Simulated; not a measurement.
# Al₂O₃: one change and its effect

System: Al₂O₃ (P-3m1, 5 atoms in the cell).
Method of run 1: Kohn-Sham DFT of a periodic cell, PBEsol, built-in PAW, no spin polarisation.

The structure derives from a Materials Project entry. Text and figures count atoms from 1; the logs count them from 0 in places.

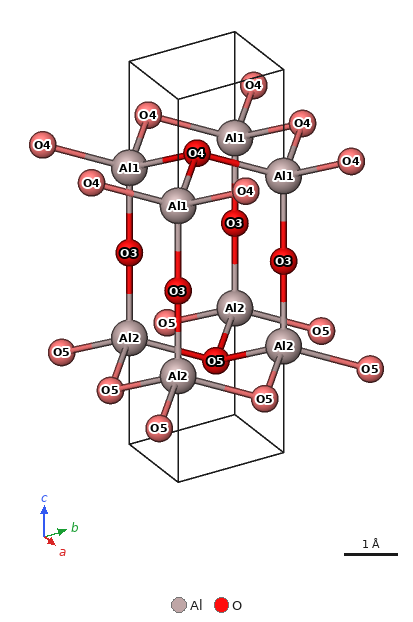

**Figure 1.** The starting structure (ball-and-stick view of the cell of the calculation, seen slightly off an axis; neighbours outside the cell are drawn fainter; atoms are numbered from 1 in the order of the input). Near neighbours in the crystal (not all of them lie inside the picture): Al has 4 O at 1.68 to 1.84 Å; O has 2 Al at 1.68 Å; O has 3 Al at 1.84 Å.

### Input, run 1
```yaml
crystal:
  lattice:
    - [3.017482544, 0.0, 0.0]
    - [-1.508741272, 2.6132165386, 0.0]
    - [0.0, 0.0, 7.5746360022]
  atoms:
    - { symbol: Al, position: [0.0, 0.0, 0.722049] }
    - { symbol: Al, position: [0.0, 0.0, 0.277951] }
    - { symbol: O, position: [0.0, 0.0, 0.5] }
    - { symbol: O, position: [0.6666666667, 0.3333333333, 0.800546] }
    - { symbol: O, position: [0.3333333333, 0.6666666667, 0.199454] }
hamiltonian:
  xc: pbesol
  pseudopotentials: { kind: paw }
kpoints:
  mp_grid: { grid: [10, 10, 4] }
scf:
  occupations: { method: fermi_dirac, width: 0.05 }
output:
  forces: true
  stress: true
  eigenvalues: true
relax:
  f_tol: 0.01
  max_steps: 40
  cell: { stress_tol: 0.05 }
```

Command:
```bash
dft run input.yaml --threads 2 --pin off --max-ram 5632MiB --backend cpu --events-out ev --progress --plain --runs-dir out
```

Hardware: 2 threads of Arm Neoverse V2, 24 GiB of memory available, shared host.

### Output, shortened to warnings, some set-up lines, iterations and results (run 1)
```
Basis set: ecut = 420 eV, 1165 PW (Γ), exchange–correlation on 48×48×108 points (8 copies of the dense FFT grid, shifted against one another)
Symmetry: 12 space group operations
k-points: 50 of 400
Initial density: superposition of atomic densities (neutral atoms: chi_scale 0, normalization atom), corrected by the library's trained network
[...]
SCF iter   1: F=—  HF=-2737.867593 eV  |F-HF|=—  |Δ(HF+E_count)|=         —  Δρ=1.41e-2  dr2=1.01e-1  ethr=1.77e-3  ⟨swp⟩=6.0  Hψ=5018  notcnv=0
SCF iter   2: F=—  HF=-2737.844902 eV  |F-HF|=—  |Δ(HF+E_count)|=   2.27e-2  Δρ=7.03e-3  dr2=1.98e-2  ethr=4.21e-4  ⟨swp⟩=2.0  Hψ=1931  notcnv=0  defer=48
SCF iter   3: F=—  HF=-2737.839109 eV  |F-HF|=—  |Δ(HF+E_count)|=   5.79e-3  Δρ=8.77e-4  dr2=2.61e-4  ethr=8.23e-5  ⟨swp⟩=2.0  Hψ=1445  notcnv=0  defer=48
SCF iter   4: F=—  HF=-2737.839265 eV  |F-HF|=—  |Δ(HF+E_count)|=   1.56e-4  Δρ=5.05e-4  dr2=1.41e-4  ethr=1.09e-6  ⟨swp⟩=2.4  Hψ=1295  notcnv=0  defer=48
SCF iter   5: F=—  HF=-2737.839241 eV  |F-HF|=—  |Δ(HF+E_count)|=   2.34e-5  Δρ=1.17e-4  dr2=3.84e-6  ethr=5.89e-7  ⟨swp⟩=2.2  Hψ=1283  notcnv=0  defer=48
[... 122 lines ...]
SCF iter   4: F=—  HF=-2737.862610 eV  |F-HF|=—  |Δ(HF+E_count)|=   2.15e-6  Δρ=3.24e-6  dr2=3.96e-9  ethr=8.77e-11  ⟨swp⟩=2.0  Hψ=1350  notcnv=0
SCF iter   5: F=—  HF=-2737.862610 eV  |F-HF|=—  |Δ(HF+E_count)|=   3.33e-8  Δρ=7.23e-7  dr2=2.05e-10  ethr=1.65e-11  ⟨swp⟩=2.1  Hψ=1274  notcnv=0
SCF iter   6: F=-2737.862610 eV  HF=-2737.862610 eV  |F-HF|=6.20e-10  |Δ(HF+E_count)|=  3.27e-10  Δρ=3.45e-7  dr2=1.72e-11  ethr=1.00e-12  ⟨swp⟩=4.8  Hψ=2936  notcnv=0
SCF 16 converged in 6 iterations: F = -2737.862610 eV  dr2 = 1.72e-11
relax step  16: F+E_penalty+E_count = -2737.86260960 eV  Δ(F+E_penalty+E_count) = -9.628e-4 eV  max|allowed force component| = 8.499e-4 eV/Å  Δτ_max = 0.0000 Å  P = +0.019 …
basis re-selected at this cell: Δ(F+E_penalty+E_count) = -9.628e-4 eV, ΔP = +0.007 GPa vs the last step (what re-selecting the basis moved, of the pressure what is left beyond the Pulay correction that the steps carried, after the strain that the cell walked since its last selection, with what the …
SCF converged after 6 iterations
Free energy (F): -2737.862610 eV
Harris-Foulkes:  -2737.862610 eV  (|F-HF|=6.20e-10)
Internal energy: -2737.862610 eV  (E = F + TS)
E sigma→0 (E₀):  -2737.862610 eV
Fermi energy:    5.802200 eV
--- Per-component energies (eV) ---
  E_band       = -70.368210
  E_kinetic    = 581.762463
  E_local      = -1471.821896  (includes V_loc(G=0)·N_el)
  E_nonlocal   = 165.182079
  E_hartree    = 556.425796
  E_xc         = -299.502524
  E_vxc        = -341.460933  (∫ρ·V_xc dr)
  E_paw        = -1368.871127  (= ΣΔE_a)
  E_vpaw       = -116.889066  (= ΣTr[D̂ρ^β])
  E_aug_tail   = 0.007569  (compensation charges beyond the density's cutoff)
  E_ewald      = -901.189112
  E_core_change = 0.144142  (= ΣΔE_core)
  E_smearing   = -0.000000  (= −TS)
  E_closure    = -0.000000  (closes the sum)
  Σ components = -2737.862610   (vs F -2737.862610, Δ=0.00e0)
--- Forces (eV/Å), atoms counted from 1 ---
  atom   1  Al     0.00000000     0.00000000     0.00066933
  atom   2  Al     0.00000000    -0.00000000    -0.00066933
  atom   3  O     -0.00000000     0.00000000     0.00000000
  atom   4  O     -0.00000000    -0.00000000     0.00084990
  atom   5  O      0.00000000     0.00000000    -0.00084990
  max |Σ_I F_I| component: 3.70e-17 eV/Å
--- Stress (GPa, compression-positive) ---
        0.004340       0.000000       0.000000
        0.000000       0.004340      -0.000000
        0.000000      -0.000000       0.049432
  P = ⅓ Tr σ = 0.0194 GPa (0.194 kbar)
--- Relaxed structure (11 steps of the walk, 11 accepted, 5 SCFs on fresh bases) ---
  F+E_penalty+E_count = -2737.86260960 eV   max|allowed force component| = 8.499e-4 eV/Å   (the final SCF, on the basis selected at the relaxed cell)
  cell:  # Å, volume = 61.6617 Å³
    - [2.9884966597913976, 7.874557939786424e-32, 1.658837497596883e-17]
    - [-1.4942483298956988, 2.5881140265042917, -8.294187487984423e-18]
    - [4.16409707357991e-17, 3.987845856955711e-32, 7.972216689329224]
  atoms:
[...]
```

For run 2 the input was changed thus:
```diff
+  dispersion: d3bj
```

What does this change do to the results?

The total energies belong to different models, so their difference says nothing on which is more stable or more accurate. The volume per atom goes from 12.33 to 11.22 Å³. The SCF takes 67 iterations over all geometry steps against 100. On the same kind of shared host run 2 took about 0.65 times as long.

### Output, shortened to warnings, some set-up lines, iterations and results (run 2)
```
Basis set: ecut = 420 eV, 1165 PW (Γ), exchange–correlation on 48×48×108 points (8 copies of the dense FFT grid, shifted against one another)
Symmetry: 12 space group operations
k-points: 50 of 400
Initial density: superposition of atomic densities (neutral atoms: chi_scale 0, normalization atom), corrected by the library's trained network
[...]
SCF iter   1: F=—  HF=-2738.558777 eV  |F-HF|=—  |Δ(HF+E_count)|=         —  Δρ=1.41e-2  dr2=1.01e-1  ethr=1.77e-3  ⟨swp⟩=6.0  Hψ=5018  notcnv=0
SCF iter   2: F=—  HF=-2738.536086 eV  |F-HF|=—  |Δ(HF+E_count)|=   2.27e-2  Δρ=7.03e-3  dr2=1.98e-2  ethr=4.21e-4  ⟨swp⟩=2.0  Hψ=1931  notcnv=0  defer=48
SCF iter   3: F=—  HF=-2738.530293 eV  |F-HF|=—  |Δ(HF+E_count)|=   5.79e-3  Δρ=8.77e-4  dr2=2.61e-4  ethr=8.23e-5  ⟨swp⟩=2.0  Hψ=1445  notcnv=0  defer=48
SCF iter   4: F=—  HF=-2738.530449 eV  |F-HF|=—  |Δ(HF+E_count)|=   1.56e-4  Δρ=5.05e-4  dr2=1.41e-4  ethr=1.09e-6  ⟨swp⟩=2.4  Hψ=1295  notcnv=0  defer=48
SCF iter   5: F=—  HF=-2738.530426 eV  |F-HF|=—  |Δ(HF+E_count)|=   2.34e-5  Δρ=1.17e-4  dr2=3.84e-6  ethr=5.89e-7  ⟨swp⟩=2.2  Hψ=1283  notcnv=0  defer=48
[... 79 lines ...]
SCF iter   4: F=—  HF=-2738.575616 eV  |F-HF|=—  |Δ(HF+E_count)|=   1.41e-9  Δρ=6.95e-7  dr2=1.29e-10  ethr=6.77e-12  ⟨swp⟩=2.9  Hψ=1361  notcnv=0
SCF iter   5: F=-2738.575616 eV  HF=-2738.575616 eV  |F-HF|=3.64e-12  |Δ(HF+E_count)|=  3.46e-11  Δρ=9.54e-8  dr2=3.85e-12  ethr=1.00e-12  ⟨swp⟩=2.0  Hψ=1250  notcnv=0
SCF iter   6: F=-2738.575616 eV  HF=-2738.575616 eV  |F-HF|=0.00e0  |Δ(HF+E_count)|=  1.36e-12  Δρ=4.99e-8  dr2=7.21e-13  ethr=1.00e-12  ⟨swp⟩=2.0  Hψ=2487  notcnv=0
SCF 11 converged in 6 iterations: F = -2738.575616 eV  dr2 = 7.21e-13
relax step  11: F+E_penalty+E_count = -2738.57561633 eV  Δ(F+E_penalty+E_count) = +1.833e-4 eV  max|allowed force component| = 1.590e-4 eV/Å  Δτ_max = 0.0000 Å  P = -0.003 …
basis re-selected at this cell: Δ(F+E_penalty+E_count) = +1.833e-4 eV, ΔP = -0.002 GPa vs the last step (what re-selecting the basis moved, of the pressure what is left beyond the Pulay correction that the steps carried, after the strain that the cell walked since its last selection, with what the …
SCF converged after 6 iterations
Free energy (F): -2738.575616 eV
Harris-Foulkes:  -2738.575616 eV  (|F-HF|=0.00e0)
Internal energy: -2738.575616 eV  (E = F + TS)
E sigma→0 (E₀):  -2738.575616 eV
Fermi energy:    6.817468 eV
--- Per-component energies (eV) ---
  E_band       = -47.328051
  E_kinetic    = 582.838282
  E_local      = -1248.088245  (includes V_loc(G=0)·N_el)
  E_nonlocal   = 165.418766
  E_hartree    = 455.774755
  E_xc         = -299.879823
  E_vxc        = -341.966941  (∫ρ·V_xc dr)
  E_paw        = -1369.057566  (= ΣΔE_a)
  E_vpaw       = -117.087008  (= ΣTr[D̂ρ^β])
  E_aug_tail   = 0.007591  (compensation charges beyond the density's cutoff)
  E_ewald      = -1024.997160
  E_disp       = -0.736357  (pairwise vdW)
  E_core_change = 0.144142  (= ΣΔE_core)
  E_smearing   = -0.000000  (= −TS)
  E_closure    = -0.000000  (closes the sum)
  Σ components = -2738.575616   (vs F -2738.575616, Δ=0.00e0)
--- Forces (eV/Å), atoms counted from 1 ---
  atom   1  Al    -0.00000000     0.00000000     0.00001205
  atom   2  Al     0.00000000    -0.00000000    -0.00001205
  atom   3  O      0.00000000     0.00000000     0.00000000
  atom   4  O      0.00000000     0.00000000    -0.00015905
  atom   5  O     -0.00000000     0.00000000     0.00015905
  max |Σ_I F_I| component: 3.24e-17 eV/Å
--- Stress (GPa, compression-positive) ---
        0.000473      -0.000000      -0.000000
       -0.000000       0.000473      -0.000000
       -0.000000      -0.000000      -0.008940
  P = ⅓ Tr σ = -0.0027 GPa (-0.027 kbar)
--- Relaxed structure (8 steps of the walk, 8 accepted, 3 SCFs on fresh bases) ---
  F+E_penalty+E_count = -2738.57561633 eV   max|allowed force component| = 1.590e-4 eV/Å   (the final SCF, on the basis selected at the relaxed cell)
  cell:  # Å, volume = 56.0786 Å³
    - [2.975412204347847, -6.335838310500532e-32, -1.8688921478018015e-17]
    - [-1.4877061021739235, 2.576782555695491, 9.344460739009001e-18]
    - [-4.6913867903106364e-17, 8.757905261214365e-32, 7.3142931703641105]
  atoms:
[...]
```

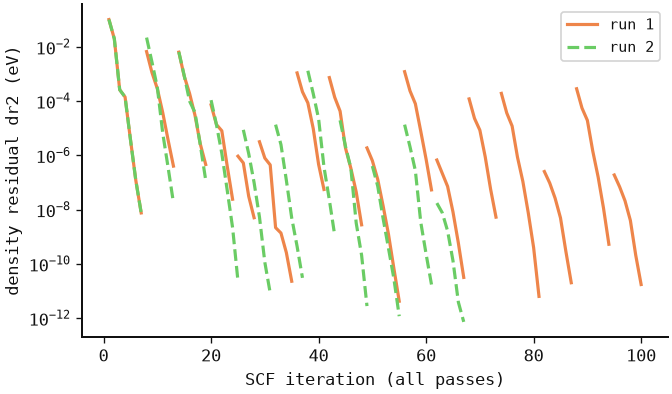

**Figure 2.** Convergence of the two runs: density residual dr2 against the SCF iteration. A break in a curve parts two SCF passes. Run 1 takes 100 iterations in all, and run 2 takes 67.

### The two runs side by side

| quantity | run 1 | run 2 |
| --- | --- | --- |
| outcome | converged | converged |
| free energy per atom (eV) | −547.5725 | −547.7151 |
| gap on the mesh (eV) | 2.40 | 2.41 |
| pressure (GPa) | 0.02 | 0.00 |
| volume per atom (Å³) | 12.33 | 11.22 |
| largest force (eV/Å) | 0.001 | 0.000 |
| SCF iterations | 100 | 67 |
| irreducible k-points | 50 | 50 |
| wall time (shared host) | 21 s | 14 s |
